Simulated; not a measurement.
System: Al₂O₃, space group Cmc2_1 (No. 36).

Structure:
```
CELL_PARAMETERS angstrom
0.00000 5.51096 0.00000
-4.83438 2.75548 0.00000
0.00000 0.00000 9.85929
ATOMIC_POSITIONS crystal
Al 0.67128 0.33617 0.33601
Al 0.67128 0.33617 0.83601
Al 0.00745 0.66383 0.33601
Al 0.00745 0.66383 0.83601
Al 0.99255 0.33617 0.08601
Al 0.99255 0.33617 0.58601
Al 0.32872 0.66383 0.08601
Al 0.32872 0.66383 0.58601
O 0.21910 0.00000 0.11472
O 0.21910 0.00000 0.61472
O 0.65906 0.44220 0.16394
O 0.65906 0.44220 0.66394
O 0.10126 0.55780 0.16394
O 0.10126 0.55780 0.66394
O 0.89874 0.44220 0.91394
O 0.89874 0.44220 0.41394
O 0.34094 0.55780 0.91394
O 0.34094 0.55780 0.41394
O 0.78090 0.00000 0.36472
O 0.78090 0.00000 0.86472
```

Computed with an electronic-structure code: rigid slide of a crystal across a plane by tilting cell vector c, one fault a cell, unrelaxed, by plane-wave density functional theory with PAW datasets, free energies less that of the undisturbed cell; scalar-relativistic. Level: r2SCAN, no spin polarisation.

wave cutoff 500 eV; k mesh 5×5×3; occupations Gaussian; smearing width 0.05 eV; k shift (0, 0, 0) (mesh steps); start relaxed; height of the cut 0 (fraction of cell vector c); slip vector (0, 1) (multiples of cell vectors a and b).

Predict the fault energy, shear traction and gap on the k mesh against slip. The slip takes the values 0.0, 0.1, 0.2, 0.3, 0.4, 0.6, 0.8.

The highest fault energy among the points, the barrier to rigid slip along this vector, is 3170 mJ/m² at slip 0.6; no local minimum, hence no metastable fault, shows among the points. The shear traction goes from 0.00 GPa at slip 0.0 to −19.54 GPa at 0.8, not monotonically, with a high of 21.01 GPa at 0.2. The gap on the k mesh stays open and runs from 4.973 eV at slip 0.0 to 4.102 eV at 0.8, with its least value, 1.995 eV, at 0.6.

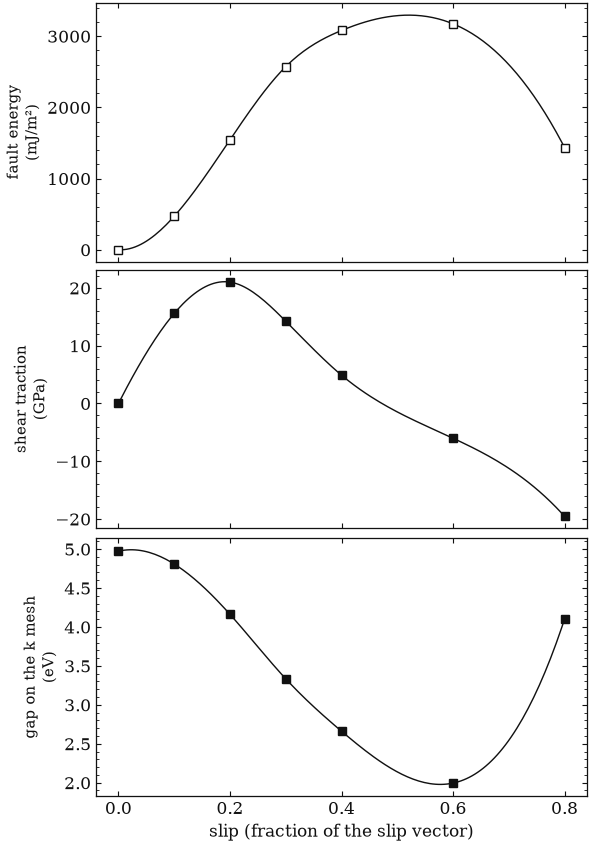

Note: odd k mesh can miss points on the zone edge.

Time and hardware: 7 of the runs behind this (r2SCAN single point; inputs of 20 atoms) needed 43 to 68 s of wall time each (median 67 s), on 2 threads of Arm Neoverse V1. Launch command: `dft run input.yaml --threads 2 --pin off --max-ram 5120MiB --backend cpu --events-out ev --progress --plain --runs-dir out`. The hosts were shared with other jobs. The program was a development build.
